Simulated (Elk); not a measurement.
## Single-point calculation, with input and output: NaFeO2 (part 1 of 2)

NaFeO2 (R-3m, 4 atoms in the cell), computed with DFT, LDA (Perdew-Wang), all-electron APW+lo, Dirac cores, scalar-relativistic bands, spin-polarised (Elk 11.2.3 (patched build)).

The structure derives from an entry of the Crystallography Open Database. It belongs to a series of runs on one base structure; here: magnetic structure factors without spin-orbit coupling, Elk.

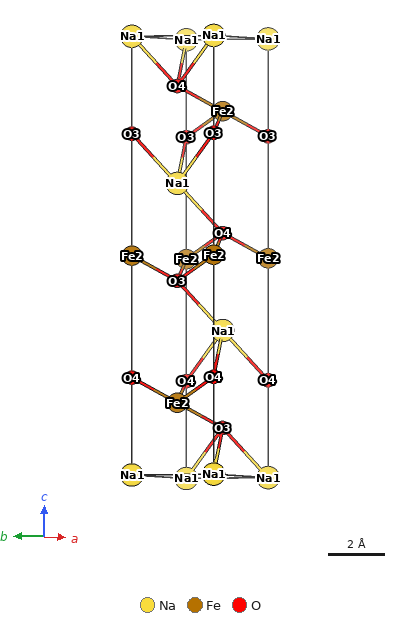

**Figure 1.** The structure as given in the input (ball-and-stick view of the cell 3 times as large as that of the calculation, set on its symmetry axes, seen at an oblique angle; atoms are numbered from 1 in the order of the input). An atom can appear more than once, as a periodic image.

## The input (elk.in)
```
tasks
  0
  195
  196

xctype
  3

rgkmax
  7.5

gmaxvr
  14.0

lmaxapw
  9

lmaxo
  7

lmaxi
  2

nrmtscf
  1.5

nempty
  14

epspot
  1e-06

epsengy
  1e-05

maxscl
  160

lradstp
  4

swidth
  0.0018375

hmaxvr
  5.0

reducebf
  0.5

spinpol
  .true.

sppath
  './'

avec
  2.85229378949 1.64677258704 10.03700906533
  -2.85229378949 1.64677258704 10.03700906533
  0.00000000000 -3.29354517426 10.03700906533

atoms
  3
  'Na.in'
  1
  0.000000000000 0.000000000000 0.000000000000   0.00000 0.00000 0.00000
  'Fe.in'
  1
  0.500000000000 0.500000000000 0.500000000000   0.00000 0.00000 -0.50000
  'O.in'
  2
  0.778000000000 0.778000000000 0.778000000000   0.00000 0.00000 0.00000
  0.222000000000 0.222000000000 0.222000000000   0.00000 0.00000 0.00000

ngridk
  9 9 9
```

Command:
```bash
OMP_NUM_THREADS=2 elk
```

## Standard output
```
┌─────────────────────────────────┐
│ Elk code version 11.2.3 started │
└─────────────────────────────────┘

┌──────────────────┐
│ Current task : 0 │
└──────────────────┘

┌────────────────────┐
│ Current task : 195 │
└────────────────────┘

Info(sfacrho): density structure factors written to SFACRHO.OUT

 Energy window :   -1100000.000       1100000.000

┌────────────────────┐
│ Current task : 196 │
└────────────────────┘

Info(sfacmag): magnetic structure factors written to SFACMAG_j.OUT
 for magnetic components j =  1
 (this corresponds to the z-component of the magnetisation)

 Energy window :   -1100000.000       1100000.000

┌──────────────────┐
│ Elk code stopped │
└──────────────────┘
```

## INFO.OUT (set-up, first and last loops)
```
┌─────────────────────────┐
│ Elk code version 11.2.3 │
└─────────────────────────┘

All units are atomic (Hartree, Bohr, etc.)

┌─────────────────────────────────────────────────┐
│ Ground-state run starting from atomic densities │
└─────────────────────────────────────────────────┘

Lattice vectors :
   2.852293789       1.646772587       10.03700907
  -2.852293789       1.646772587       10.03700907
   0.000000000      -3.293545174       10.03700907

Reciprocal lattice vectors :
   1.101426741      0.6359090256      0.2086672522
  -1.101426741      0.6359090256      0.2086672522
 -0.5857741082E-17  -1.271818051      0.2086672522

Unit cell volume      :    282.8677604
Brillouin zone volume :   0.8769122824

Muffin-tin inner radius fraction :   0.1000000000E-01

Nuclei treated as point charges

Species : 1 (Na)
 parameters loaded from : Na.in
 name : sodium
 nuclear charge    :   -11.00000000
 electronic charge :    11.00000000
 atomic mass :    41907.78703
 muffin-tin radius :    1.760000000
 number of radial points in muffin-tin :    597
 inner part over the whole radius :   0.9868412628E-02
 number on inner part of muffin-tin    :    417
 approximate nuclear radius :   0.5574345702E-04
 number of mesh points to nuclear radius :    193
 atomic positions (lattice), magnetic fields (Cartesian) :
  1 :   0.00000000  0.00000000  0.00000000    0.00000000  0.00000000  0.00000000

Species : 2 (Fe)
 parameters loaded from : Fe.in
 name : iron
 nuclear charge    :   -26.00000000
 electronic charge :    26.00000000
 atomic mass :    101799.2075
 muffin-tin radius :    1.930000000
 number of radial points in muffin-tin :    749
 inner part over the whole radius :   0.9549243268E-02
 number on inner part of muffin-tin    :    529
 approximate nuclear radius :   0.7160107270E-04
 number of mesh points to nuclear radius :    266
 atomic positions (lattice), magnetic fields (Cartesian) :
  1 :   0.50000000  0.50000000  0.50000000    0.00000000  0.00000000 -0.50000000

Species : 3 (O)
 parameters loaded from : O.in
 name : oxygen
 nuclear charge    :   -8.000000000
 electronic charge :    8.000000000
 atomic mass :    29165.12205
 muffin-tin radius :    1.440000000
 number of radial points in muffin-tin :    449
 inner part over the whole radius :   0.9406916909E-02
 number on inner part of muffin-tin    :    309
 approximate nuclear radius :   0.5115538663E-04
 number of mesh points to nuclear radius :    142
 atomic positions (lattice), magnetic fields (Cartesian) :
  1 :  -0.22200000 -0.22200000 -0.22200000    0.00000000  0.00000000  0.00000000
  2 :   0.22200000  0.22200000  0.22200000    0.00000000  0.00000000  0.00000000

Total number of atoms per unit cell :    4
Total muffin-tin volume :    77.96511851
 ratio of muffin-tin to unit cell volume :   0.2756239113

Spin treatment :
 spin-polarised
 global magnetic field (Cartesian) :    0.000000000       0.000000000       0.000000000
 collinear magnetisation in z-direction

Number of Bravais lattice symmetries :   12
Number of crystal symmetries         :   12
Crystal has inversion symmetry
Real symmetric eigensolver will be used

k-point grid :      9     9     9
k-point offset :    0.000000000       0.000000000       0.000000000
k-point set is reduced with full crystal symmetry group
Total number of k-points :       85

Muffin-tin radius times maximum |G+k| :    7.500000000
 using average radius
Maximum |G+k| for APW functions       :    4.566210046
Maximum (1/2)|G+k|²                   :    10.42513709
Maximum |G| for potential and density :    14.00000000
Constant for pseudocharge density :    7
 order of it for each species :   14  14  14
 order of it for pair densities of each species (exact exchange by exxq0 0: 15) :   13  14   8
Radial integration step length :    4

G-vector grid sizes :     48    48    48
Number of G-vectors :    13095

Maximum angular momentum used for
 APW functions            :    9
 outer part of muffin-tin :    7
 inner part of muffin-tin :    2

Total nuclear charge    :   -53.00000000
Total core charge       :    16.00000000
Total valence charge    :    37.00000000
Total excess charge     :    0.000000000
Total electronic charge :    53.00000000

Effective Wigner radius, rₛ :    1.084109103

Number of empty states         :     56
Total number of valence states :    150
Total number of core states    :     16

Third-order local-orbitals added for an l without core states : T
Total number of local-orbitals :     60

Exchange-correlation functional :      3     0     0
 Perdew-Wang/Ceperley-Alder, Phys. Rev. B 45, 13244 (1992)
 gradient requirement :    0
 local density approximation (LDA)

Smearing type :    3
 Fermi-Dirac
Smearing width :   0.1837500000E-02
Effective electronic temperature (K) :    580.2366081

Mixing type :    3
 Broyden mixing, J. Phys. A: Math. Gen. 17, L317 (1984)

Kohn-Sham potential initialised from atomic data

┌──────────────────────────────┐
│ Self-consistent loop started │
└──────────────────────────────┘

┌─────────────────┐
│ Loop number : 1 │
└─────────────────┘

Energies :
 Fermi                       :     0.14450670264342
 sum of occupied eigenvalues :     -898.91022733124
 electron kinetic            :      1596.5370876526
 core electron kinetic       :      1373.2604829957
 Coulomb                     :     -3095.3421756712
 Coulomb potential           :     -2384.1186657175
 nuclear-nuclear             :     -249.97847610659
 electron-nuclear            :     -3313.5199175215
 Hartree                     :      468.15621795695
 Madelung                    :     -1903.2828428124
 xc potential                :     -111.16300641759
 xc effective B-field        :    -0.19293228908112
 external B-field            :      0.0000000000000
 exchange                    :     -79.475785390889
 correlation                 :     -4.1813552904757
 electron entropic           :    -0.15876652353669E-02
 total energy                :     -1582.4638163651
 (external B-field energy excluded from total)

Charges :
 core                        :    16.00000000
 valence                     :    37.00000000
 interstitial                :    5.734393391
 muffin-tins (core leakage)
  species : 1 (Na)
   atom 1                    :    9.746886571     ( -0.3178850112E-06)
  species : 2 (Fe)
   atom 1                    :    23.30883507     ( -0.7321840290E-06)
  species : 3 (O)
   atom 1                    :    7.104942484     ( -0.7279967251E-07)
   atom 2                    :    7.104942484     ( -0.7279967251E-07)
 total in muffin-tins        :    47.26560661
 total calculated charge     :    52.99972221
 total charge                :    53.00000000
 error                       :   0.2777939410E-03

Moments :
 interstitial                :   0.2376697835
 muffin-tins
  species : 1 (Na)
   atom 1                    :   0.2338297563E-02
  species : 2 (Fe)
   atom 1                    :    3.057028887
  species : 3 (O)
   atom 1                    :   0.8559656543E-01
   atom 2                    :   0.8559656543E-01
 total in muffin-tins        :    3.230560316
 total moment                :    3.468230099

┌─────────────────┐
│ Loop number : 2 │
└─────────────────┘

Energies :
 Fermi                       :     0.14401708185446
 sum of occupied eigenvalues :     -898.89709427879
 electron kinetic            :      1596.3752545341
 core electron kinetic       :      1373.1644350170
 Coulomb                     :     -3095.4350353019
 Coulomb potential           :     -2383.9755871277
 nuclear-nuclear             :     -249.97847610659
 electron-nuclear            :     -3313.8485151245
 Hartree                     :      468.39195592913
 Madelung                    :     -1903.4472417381
 xc potential                :     -111.13536310371
 xc effective B-field        :    -0.18940399699941
 external B-field            :      0.0000000000000
 exchange                    :     -79.472876712247
 correlation                 :     -4.1814601748281
 electron entropic           :    -0.15402621454489E-02
 total energy                :     -1582.7156579171
 (external B-field energy excluded from total)

Charges :
 core                        :    16.00000000
 valence                     :    37.00000000
 interstitial                :    5.745741142
 muffin-tins (core leakage)
  species : 1 (Na)
   atom 1                    :    9.747625722     ( -0.3178848433E-06)
  species : 2 (Fe)
   atom 1                    :    23.33141347     ( -0.7321845796E-06)
  species : 3 (O)
   atom 1                    :    7.087609833     ( -0.7194365681E-07)
   atom 2                    :    7.087609833     ( -0.7194365681E-07)
 total in muffin-tins        :    47.25425886
 total calculated charge     :    52.99972094
 total charge                :    53.00000000
 error                       :   0.2790550027E-03

Moments :
 interstitial                :   0.2325029659
 muffin-tins
  species : 1 (Na)
   atom 1                    :   0.2324303285E-02
  species : 2 (Fe)
   atom 1                    :    3.028979305
  species : 3 (O)
   atom 1                    :   0.8451340600E-01
   atom 2                    :   0.8451340600E-01
 total in muffin-tins        :    3.200330420
 total moment                :    3.432833386

RMS change in Kohn-Sham potential (target) :   0.2434966984     (  0.1000000000E-05)
Absolute change in total energy (target)   :   0.2518415519     (  0.1000000000E-04)

[... loops left out ...]

┌──────────────────┐
│ Loop number : 19 │
└──────────────────┘

Energies :
 Fermi                       :     0.23582020996792
 sum of occupied eigenvalues :     -893.67680766827
 electron kinetic            :      1597.5327761041
 core electron kinetic       :      1373.4612694065
 Coulomb                     :     -3096.0914904594
 Coulomb potential           :     -2380.9472989306
 nuclear-nuclear             :     -249.97847610659
 electron-nuclear            :     -3318.1935438161
 Hartree                     :      472.08052946327
 Madelung                    :     -1905.6178409941
 xc potential                :     -110.24452391475
 xc effective B-field        :    -0.17761198990053E-01
 external B-field            :      0.0000000000000
 exchange                    :     -79.224195217512
 correlation                 :     -4.1851867575256
 electron entropic           :    -0.92299248314782E-03
 total energy                :     -1581.9690193228
 (external B-field energy excluded from total)
```

Cost: the Elk run behind this (4 atoms in its input) took 3.8 min of wall time on 2 threads of Intel Xeon Platinum 8124M (Skylake/Cascade Lake). The host was shared with other jobs, which can slow a run.
